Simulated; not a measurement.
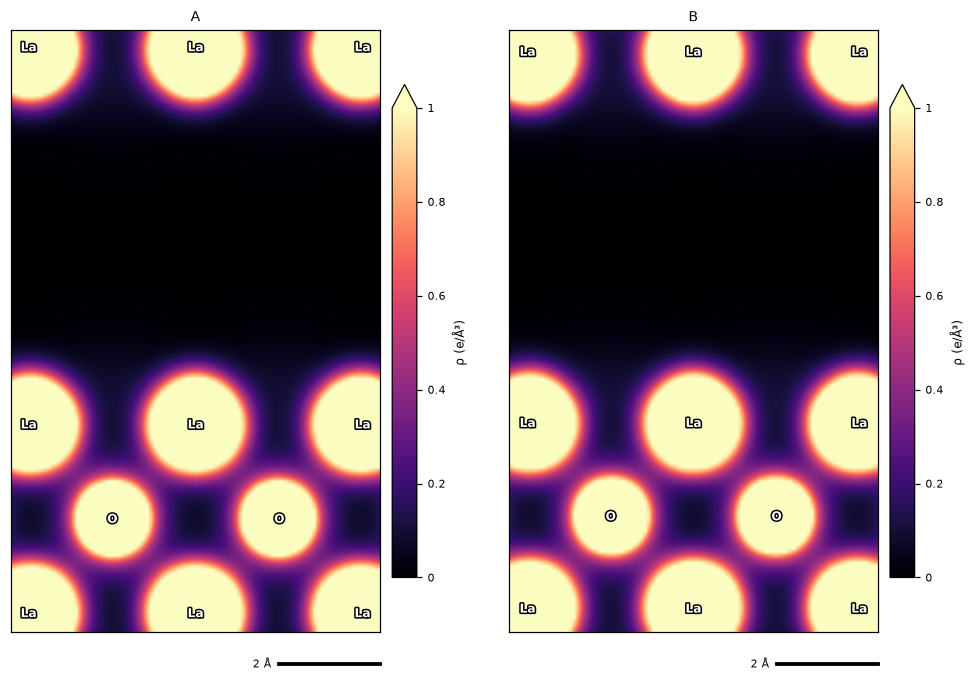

La$_{2}$O$_{3}$. The valence electron density of two cells that differ in size and shape, on the (110) plane of each (indices in the axes of the calculation cell), at one length scale and on one colour scale: A has 24.0 Å³ an atom and B 23.1.

Computed with DFT PBE, spin-orbit coupling, plane waves, PAW.

The density is the valence pseudo-density of a PAW calculation; it isn't the true density close to the nuclei.

What does the compression do to the bonding and the properties?

Answer. From the larger cell to the smaller, the shortest La–O contact goes from 2.50 to 2.46 Å, and the density at its midpoint from 0.39 to 0.42 e/Å³; the pressure goes from −3.1 to 0.0 GPa; the Kohn–Sham gap goes from 1.8 eV to 1.6 eV.

Of two timed runs behind this (inputs of 5 atoms), the shorter needed 32 s of wall time and the longer 42 s, on 4 threads of AMD EPYC 7R43 (Zen 3). The hosts were shared, and the program was a development build.
